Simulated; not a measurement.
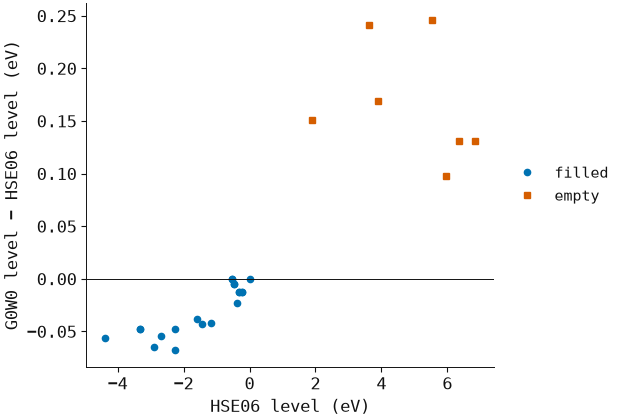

Change of each level from HSE06 to G0W0 against its HSE06 energy, both sets counted from their own valence top. Levels over 8 eV under the top or 5 eV above the conduction bottom aren't drawn.

System: rocksalt GaN, space group Fm-3m (No. 225), 2 atoms in the primitive cell, relaxed with r2SCAN; cubic a = 4.217 Å. Starting point: HSE06, built-in PAW set, no spin polarisation, no spin-orbit coupling, 6×6×6 k mesh, 420 eV cutoff, fixed occupations. Many-body step: G0W0 with empty bands 102, screening cutoff 180 eV and frequency treatment contour deformation.

### What does G0W0 do to the gap?

Over the k points that were corrected, the smallest gap goes from 1.90 eV in HSE06 ((0.00, 0.17, −0.17) to X) to 2.05 eV in G0W0 ((0.00, 0.17, −0.17) to X), a change of +0.15 eV (+8 %).

### What are the quasiparticle weights at the band edges?

The quasiparticle weight (renormalisation factor) lies between 0.78 and 0.84 for the top filled and first empty levels.

### Is the correction a rigid shift of the empty levels?

Counted from the valence top, the lowest empty level moves by +0.24 eV at Γ, +0.15 eV at X and +0.22 eV at (0.00, 0.17, −0.17); over the 10 points that were corrected the shifts run from +0.09 to +0.24 eV: a spread of 0.15 eV on a mean of 0.17 eV, so one scissor shift describes this level only roughly. Only two empty levels a point were corrected, so a higher one could drop under them.

```csv
k point,HSE06 direct gap (eV),G0W0 direct gap (eV)
Γ,4.15,4.39
X,5.21,5.40
"(0.00, 0.17, −0.17)",7.35,7.57
```

The k mesh is coarse (spacing up to 0.43 Å⁻¹), so the values aren't converged, least of all with exact exchange. The filled d shell of Ga makes GW gaps converge slowly, so they lie under their value at the basis limit. The PAW data sets were made with another functional. The usual form of GaN is wurtzite. Bands, cutoffs and mesh are finite, so these values aren't at the basis limit.

The run behind this (2 atoms in its input) took 89 s on one NVIDIA H100 GPU, with 2 threads of AMD EPYC 7R13 (Zen 3). The host was shared, and the program was a development build.
